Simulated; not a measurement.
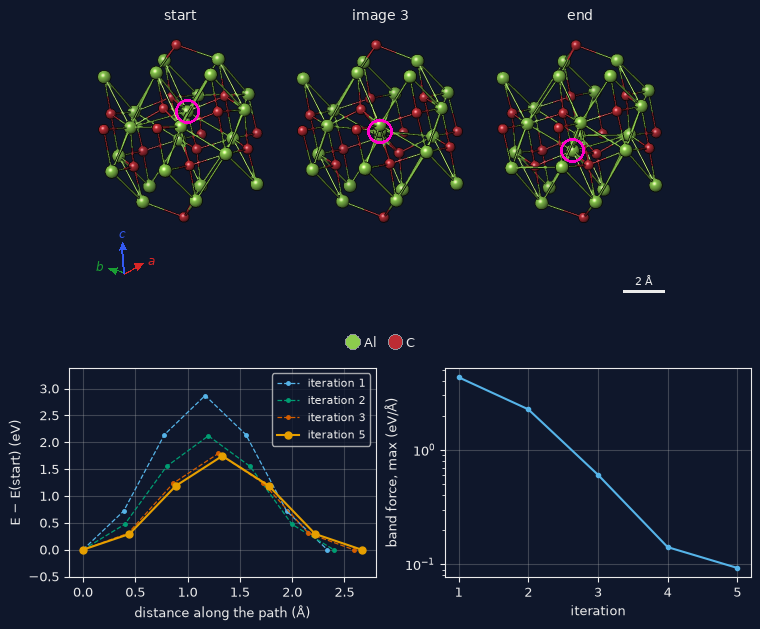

A search for the minimum-energy path of a defect cell of composition Al11C9 (cell charge −3) with an Al vacancy (20 atoms in the cell) by the nudged elastic band. Images are numbered from 0 (start) to 6 (end). The plot follows the band through its iterations. Style: ball-and-stick. Shown: the atoms within 4.7 Å of the middle of the path, slightly off an axis. The moving atom is ringed, with any periodic copies. Bonds to atoms that aren't drawn are left out.

Method: DFT PBEsol, scalar-relativistic, plane waves, PAW.

Input
```yaml
crystal:
  lattice:
    - [0.0, -5.7817548918, 0.0]
    - [5.0071466148, -2.8908774459, 0.0]
    - [0.0, -1.9272516306, 8.3274397803]
  atoms:
    - { symbol: Al, position: [0.2060438328, 0.3339814488, 0.3849762585] }
    - { symbol: Al, position: [0.873358615, -0.0006481155, 0.3849762585] }
    - { symbol: Al, position: [0.7832959035, 0.6666666667, 0.5916488099] }
    - { symbol: Al, position: [0.470683314, 0.3537930107, 0.5902784239] }
    - { symbol: Al, position: [0.1578096581, 0.9795403226, 0.5902784239] }
    - { symbol: Al, position: [0.3612476924, 0.6666666667, 0.8961684181] }
    - { symbol: Al, position: [0.0451699152, 0.3298569098, 0.8751725244] }
    - { symbol: Al, position: [0.7083601583, 1.0034764236, 0.8751725244] }
    - { symbol: Al, position: [0.9321570566, 0.6666666667, 0.1330807176] }
    - { symbol: Al, position: [0.6324816699, 0.3358990821, 0.1301965541] }
    - { symbol: Al, position: [0.3017140853, -0.0025657488, 0.1301965541] }
    - { symbol: C, position: [0.4423549461, 0.6666666667, 0.6735587439] }
    - { symbol: C, position: [0.1190070341, 0.3330011364, 0.6462485777] }
    - { symbol: C, position: [0.7853415038, 1.0003321969, 0.6462485777] }
    - { symbol: C, position: [0.8972727149, 0.6666666667, 0.3525309496] }
    - { symbol: C, position: [0.5509280171, 0.3192417213, 0.3509784085] }
    - { symbol: C, position: [0.2035030717, 1.014091612, 0.3509784085] }
    - { symbol: C, position: [0.6686865007, 0.6666666667, 0.0008557441] }
    - { symbol: C, position: [0.3311524255, 0.3282050621, 0.0033391577] }
    - { symbol: C, position: [0.9926908209, 0.0051282713, 0.0033391577] }
total_charge: -3
basis:
  ecutwfc: 420
kpoints:
  mp_grid: { grid: [4, 4, 4] }
hamiltonian:
  xc: pbesol
scf:
  occupations: { method: gaussian, width: 0.05 }
output:
  forces: true
neb:
  images: 5
  f_tol: 0.05
  max_iterations: 5
  order_check: false
  final_atoms:
    - { symbol: Al, position: [0.1755238593, 0.3537929655, 0.409721563] }
    - { symbol: Al, position: [0.8626501582, -0.0204596322, 0.409721563] }
    - { symbol: Al, position: [0.5500372413, 0.6666666667, 0.4083512801] }
    - { symbol: Al, position: [0.4599749649, 0.3339812016, 0.6150238032] }
    - { symbol: Al, position: [0.1272894998, 0.9993521318, 0.6150238032] }
    - { symbol: Al, position: [0.4011757469, 0.6666666667, 0.8669193791] }
    - { symbol: Al, position: [0.0316191708, 0.3358993989, 0.8698033656] }
    - { symbol: Al, position: [0.7008519031, 0.9974339344, 0.8698033656] }
    - { symbol: Al, position: [0.9720853307, 0.6666666667, 0.1038316684] }
    - { symbol: Al, position: [0.6249732399, 0.3298568238, 0.1248275197] }
    - { symbol: Al, position: [0.2881633971, 0.0034765095, 0.1248275197] }
    - { symbol: C, position: [0.4360603355, 0.6666666667, 0.6474691392] }
    - { symbol: C, position: [0.1298303539, 0.3192418279, 0.6490215334] }
    - { symbol: C, position: [0.7824055151, 1.0140915054, 0.6490215334] }
    - { symbol: C, position: [0.8909783212, 0.6666666667, 0.3264412318] }
    - { symbol: C, position: [0.5479919262, 0.3330011131, 0.3537513453] }
    - { symbol: C, position: [0.2143263725, 1.0003322203, 0.3537513453] }
    - { symbol: C, position: [0.6646468354, 0.6666666667, -0.0008558285] }
    - { symbol: C, position: [0.3406425891, 0.3282050476, -0.0033391617] }
    - { symbol: C, position: [1.00218097, 0.0051282857, -0.0033391617] }
  climbing: false
```

Launched with:
```bash
dft run input.yaml --threads 4 --pin off --max-ram 9216MiB --backend cpu --events-out ev --progress --plain --runs-dir out
```

Question: How did the profile develop, and is the result final?

Answer: The result isn't final. The band hadn't converged when the run stopped after 5 iterations. The largest component of the band force went from 4.3 to 0.093 eV/Å. The barrier read from it is provisional: over the last two iterations the highest image moved from 1.79 eV to 1.75 eV. The first iteration put the highest image at 2.87 eV. The barrier is about 1.75 eV in both directions, with image 3 at the top; the ends have the same energy.

Limits of the set-up: the periodic images lie only 5.8 Å apart, so the values are limited by the cell's size; the cell is charged, on a uniform background, and energies carry no finite-size correction.

The run took 6.7 min on 4 threads of Arm Neoverse V1, with other jobs on the host, peak memory 2.2 GiB.
